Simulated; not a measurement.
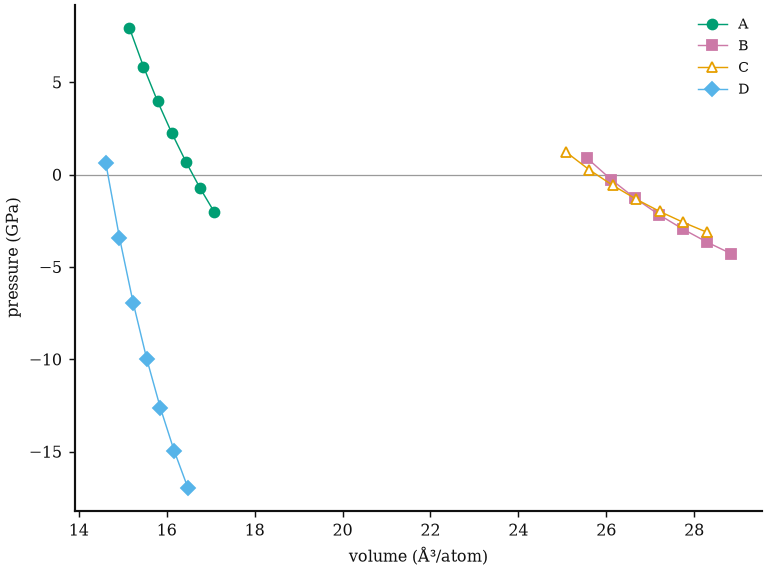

Plotted: pressure against volume, with one curve for each element, for Al, In, Pd and Sn (all in space group Im-3m (No. 229)). The labels are replaced by letters.

Method: plane-wave DFT, no spin polarisation; energies at scaled volumes of the given cell, shape and fractions fixed, counted from the fit's minimum, third-order Birch-Murnaghan fit. Level: PBEsol.

```json
{"setting": "occupations", "value": "Fermi–Dirac"}
{"setting": "smearing width", "value": "0.05 eV"}
{"setting": "potentials", "value": "built-in PAW"}
{"setting": "wave cutoff", "value": "420 eV"}
{"setting": "density cutoff", "value": "1680 eV"}
```

Question: Which letter stands for which compound?

Answer: A: Al; B: Sn; C: In; D: Pd.

Limits of the calculation: the fit and the printed pressures may not fully agree, or the minimum may lie near the end of the range (Pd).

Run times: 4 timed runs behind this (PBEsol equation of state) took 8.3 to 34 s of wall time each, on 1 to 2 threads of various AMD EPYC and Intel Xeon processors. The hosts were shared, and the program was a development build.
